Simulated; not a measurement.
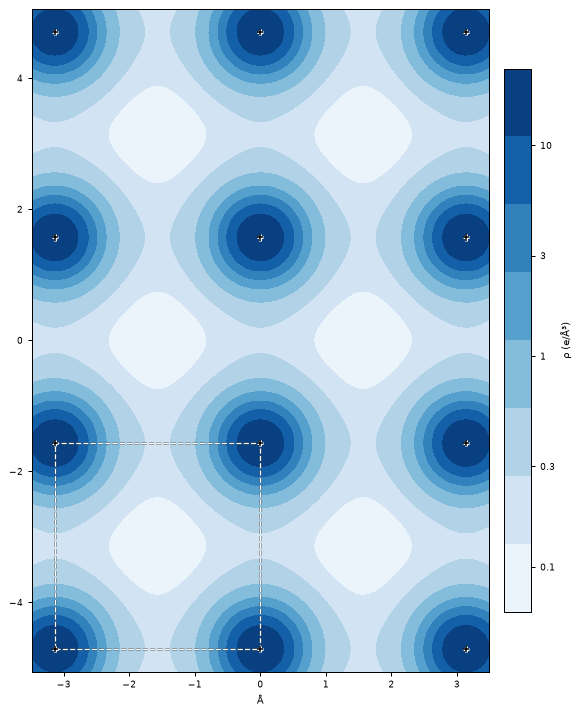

The valence electron density on a plane through atoms (crosses mark nuclei in the plane).

Level of theory: Kohn-Sham DFT of a periodic cell, PBE0, built-in PAW.

Candidates:
A. Ge, a = 2.94 Å, b = 5.12 Å, c = 4.66 Å, α = 90.00°, β = 90.00°, γ = 90.00°. Space group Cmcm; a cell that goes back to a database of computed crystals (as listed there, or changed since), not necessarily the ambient phase; computed pressure about 4 GPa in this cell.
B. Sn, a = 3.79 Å, b = 3.79 Å, c = 3.79 Å, α = 90.00°, β = 90.00°, γ = 90.00°. Space group Im-3m; a cell that goes back to a database of computed crystals (as listed there, or changed since), not necessarily the ambient phase.
C. Sb, a = 3.14 Å, b = 3.14 Å, c = 3.14 Å, α = 90.00°, β = 90.00°, γ = 90.00°. Space group Pm-3m; computed pressure about −5 GPa in this cell.

Q: Which system is this?

A: Candidate C: Sb on the (100) plane of the conventional cell, which holds Sb. Sb–Sb (3.14 Å): ρ at the midpoint is about 0.24 e/Å³.

Time and hardware: 3 timed runs behind this (PBE0 single point) needed 15 to 36 s of wall time each, on 2 threads of Intel Xeon at 2.5 GHz (Skylake/Cascade Lake) or Intel Xeon at 2.7 GHz. The hosts were shared with other jobs. The program was a development build.
